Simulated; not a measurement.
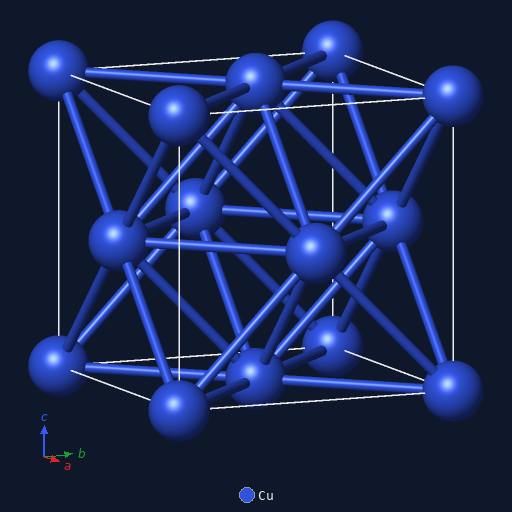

System: Cu, space group Fm-3m (No. 225). The picture shows the conventional cell.

Starting cell:
```cif
data_structure
_symmetry_space_group_name_H-M 'P 1'
_symmetry_Int_Tables_number 1
_cell_length_a 2.5562
_cell_length_b 2.5562
_cell_length_c 2.5562
_cell_angle_alpha 60.000
_cell_angle_beta 60.000
_cell_angle_gamma 60.000
_cell_volume 11.81
loop_
_atom_site_label
_atom_site_type_symbol
_atom_site_fract_x
_atom_site_fract_y
_atom_site_fract_z
_atom_site_occupancy
Cu1 Cu 0.00000 0.00000 0.00000 1
```

Calculation: volume and cell lengths of one structure relaxed by several density functionals; plane waves with PAW datasets, Γ-centred k mesh. All runs: no spin polarisation.

occupations Gaussian; smearing width 0.1 eV.

The space group named is that of the starting cell.

What does the calculation give for the volume by functional? The cases: PBE; PBE+D3(BJ); LDA.

LDA gives 10.89 Å³/atom, PBE+D3(BJ) 11.31 Å³/atom and PBE 11.96 Å³/atom.

```csv
functional,volume (Å³/atom)
PBE,11.96
PBE+D3(BJ),11.31
LDA,10.89
```

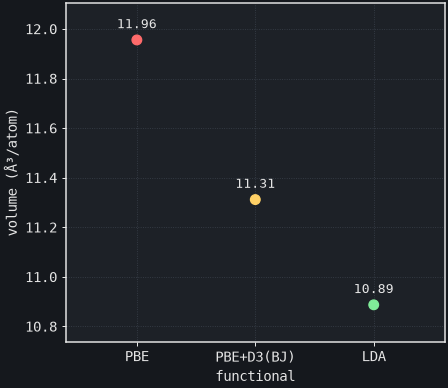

Wall time of the runs, where recorded: PBE cell relaxation, 2.3 s on 4 threads of Intel Xeon 6975P-C (Granite Rapids); LDA cell relaxation, 18 s on one thread of Arm Neoverse V1; PBE+D3(BJ) cell relaxation, 22 s on one thread of Arm Neoverse V1. Each time covers all that its run computed. The hosts were shared, and the program was a development build.
